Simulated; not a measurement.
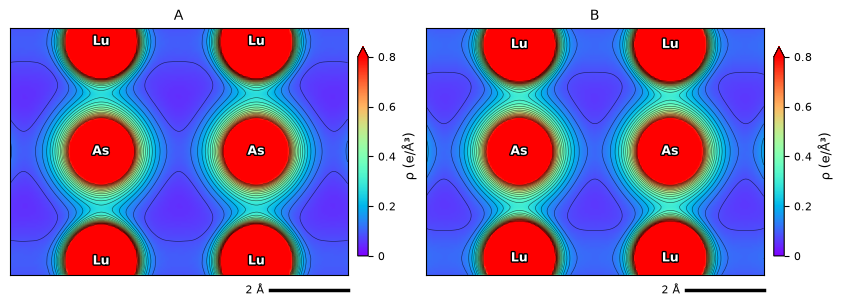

LuAs. The valence pseudo-density of two cells that differ in size, on the (011̄) plane of each (indices in the axes of the calculation cell), at one length scale and on one colour scale; one has 21.0 and the other 22.9 Å³ an atom.

Method: DFT PBE, scalar-relativistic, plane waves, PAW.

In a PAW calculation such maps are meaningful between the atoms, not at the nuclei.

**Which panel shows the smaller cell, and what does the compression change?**

Panel B is the smaller cell, by 8 % in volume. From the larger cell to the smaller, the shortest Lu–As contact goes from 2.84 to 2.76 Å, and the density at its midpoint from 0.27 to 0.31 e/Å³; the pressure goes from 0.8 to 9 GPa.

Timing: of two timed runs behind this (PBE single point; inputs of 2 atoms), the shorter took 9.9 s of wall time and the longer 10 s, on one thread (processor not recorded). The program was a development build.
